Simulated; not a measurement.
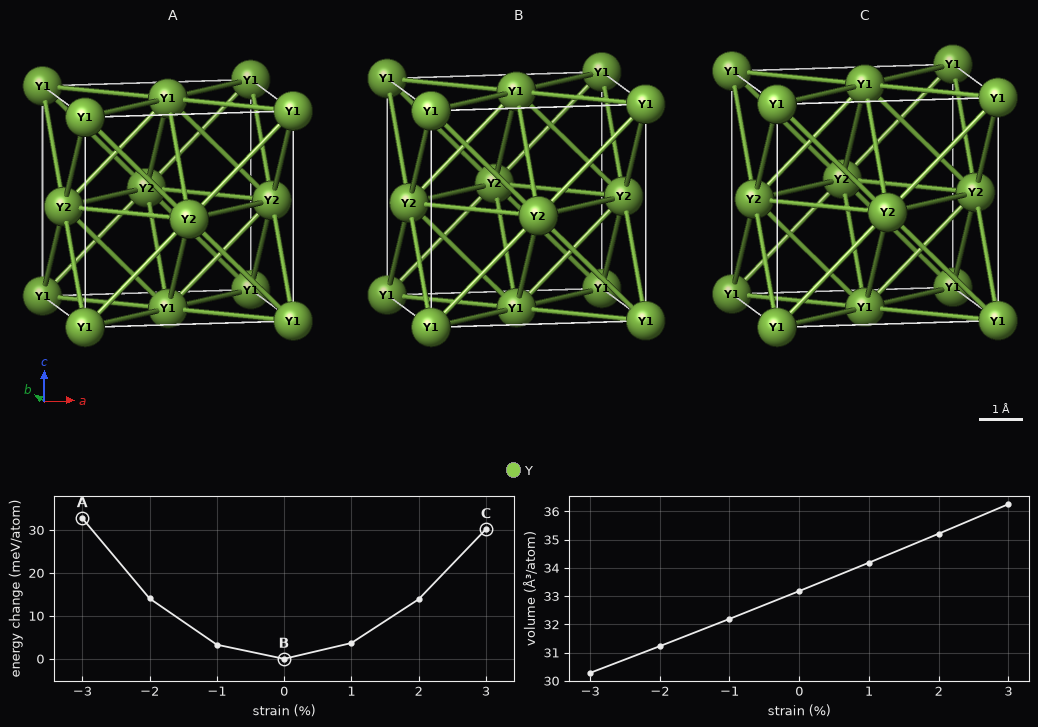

Members of a series of calculations on crystalline Y (set up in Fm-3m), marked on the first curve. Style: ball-and-stick. Shown: the conventional cell (2 times the calculation's cell), slightly off an axis. Lengths and directions refer to the drawn axes.

Level of theory: DFT r2SCAN, scalar-relativistic, plane waves, PAW. Set-up: plane-wave cutoff 500 eV; k-point mesh 14 × 14 × 10; occupations gaussian; smearing width 0.1 eV; no spin polarisation.

Describe the series.

Answer. Equal strain along all axes, cell held, atoms relaxed. A (strain −3.0 %): energy change 32.8 meV/atom, volume 30.28 Å³ per atom. B (strain 0.0 %): energy change 0.0 meV/atom, volume 33.18 Å³ per atom. C (strain 3.0 %): energy change 30.2 meV/atom, volume 36.26 Å³ per atom. The rest compares A with C. Cell: a = b = c 4.948 → 5.254 Å (+6.2 %). Volume +19.7 %. Some distances before and after: Y–Y 3.499 → 3.715 Å.

Time and hardware: 6 of the runs behind this (r2SCAN single point; inputs of 2 atoms) took 19 to 24 s of wall time each (median 21 s), on one thread of Arm Neoverse V2. The hosts were shared with other jobs. The program was a development build.
